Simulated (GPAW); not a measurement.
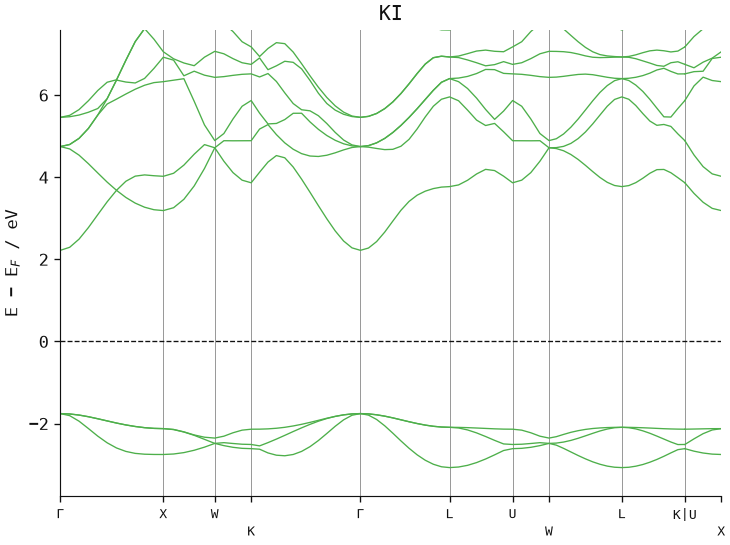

Band structure. Energies are counted from the Fermi level.

### What lattice type does the k path imply?

A face-centred cubic lattice: the path Γ–X–W–K–Γ–L–U–W–L–K|U–X runs through the special points of its Brillouin zone.

The material is rocksalt KI, space group Fm-3m, 2 atoms in the primitive cell; cubic a = 7.066 Å.

Computed with GPAW 26.7.0: PBE, GPAW PAW data sets (gpaw-data 1.2.1), no spin polarisation, no spin-orbit coupling, 5×5×5 k mesh, Fermi-Dirac smearing of 0.05 eV.

### What does the band structure say about the gap?

A wide-gap semiconductor or insulator. The gap along this path is 3.98 eV and direct: both edges lie at Γ.

### How many bands meet at the valence-band top?

Three bands meet at the valence-band top at Γ: it is triply degenerate (spin aside).

### How much do the top valence band and the lowest conduction band disperse along the path?

The top valence band spans 0.6 eV and the lowest conduction band 2.5 eV.

Spin-orbit coupling is left out, which matters for I. LDA, GGA and most meta-GGA functionals understate gaps.

Run time: the PBE band structure behind this (2 atoms in its input) took 5.2 min of wall time on one thread of Arm Neoverse V1. The host was shared with other jobs.
